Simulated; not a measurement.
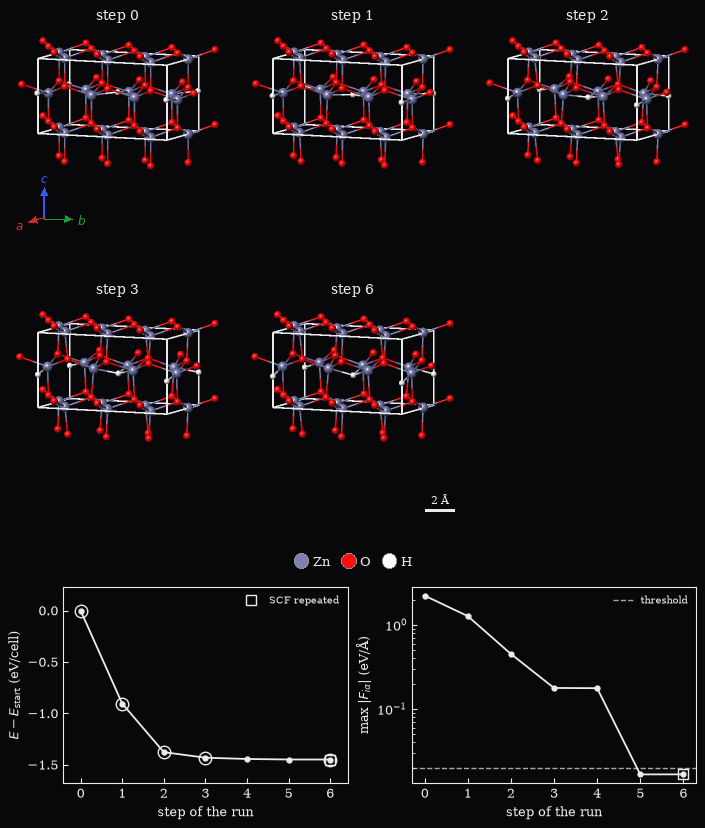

Frames of a relaxation of a defect cell of composition Zn$_{6}$HO$_{6}$ (cell charge −1), marked on the history of the run. A ball-and-stick model of the conventional cell (2 times the calculation's cell), seen slightly off an axis. Lengths and directions refer to the drawn axes.

Case: H interstitial, charge -1, atoms relaxed.

Method: DFT PBE, scalar-relativistic, plane waves, PAW. (plane-wave cutoff 420 eV; k-point mesh 3 × 3 × 3; occupations gaussian; smearing width 0.02 eV; no spin polarisation; atoms relaxed in a fixed cell; force threshold 0.02 eV/Å; at most 60 steps)

Describe the path.

After 5 accepted moves (6 points after the start) the energy has fallen by 1.449 eV per cell of the calculation. The largest force component goes from 2.2 to 0.017 eV/Å. 1 step only repeated the SCF at the same geometry. The H atom moves most: 0.67 Å roughly along [−1 0 −3]. Largest moves by element: H 0.67 Å, O 0.23 Å, Zn 0.18 Å. The lattice vectors keep their values. Near-neighbour distances that change, for instance: H–Zn 2.039 → 1.807 Å, O–Zn 1.999 → 2.055 Å, O–Zn 2.007 → 1.967 Å, H–Zn 1.842 → 1.807 Å. Bond angles that change, for instance: O–Zn–H 154.5° → 176.0°, O–Zn–H 56.1° → 76.7°, O–Zn–H 96.6° → 79.0°. From step 0 to 1: the H atom moves most (0.20 Å), energy −0.905 eV per cell of the calculation. From step 1 to 2: the H atom moves most (0.20 Å), energy −0.472 eV per cell of the calculation. From step 2 to 3: the H atom moves most (0.15 Å), energy −54.0 meV per cell of the calculation. From step 3 to 6: the H atom moves most (0.12 Å), energy −17.5 meV per cell of the calculation.

| step | E − E(0), meV/atom | largest force component, eV/Å | note |
| --- | --- | --- | --- |
| 0 | 0.00 | 2.2245 |  |
| 1 | -69.62 | 1.2709 |  |
| 2 | -105.94 | 0.4510 |  |
| 3 | -110.09 | 0.1777 |  |
| 4 | -111.04 | 0.1767 |  |
| 5 | -111.44 | 0.0167 |  |
| 6 | -111.44 | 0.0167 | same geometry, SCF repeated |

Limits of the set-up: the periodic images lie only 5.3 Å apart, so the values are limited by the cell's size; the cell is charged, on a uniform background, and energies carry no finite-size correction.

Run time: a run of the PBE relaxation behind this (13 atoms in its input) took 34 s of wall time on 4 threads of Arm Neoverse V2, with a peak memory of 0.56 GiB. Command: `dft run input.yaml --threads 4 --pin off --max-ram 8192MiB --backend cpu --events-out ev --progress --plain --runs-dir out`. The host was shared, so the time is rough. The program was a development build.
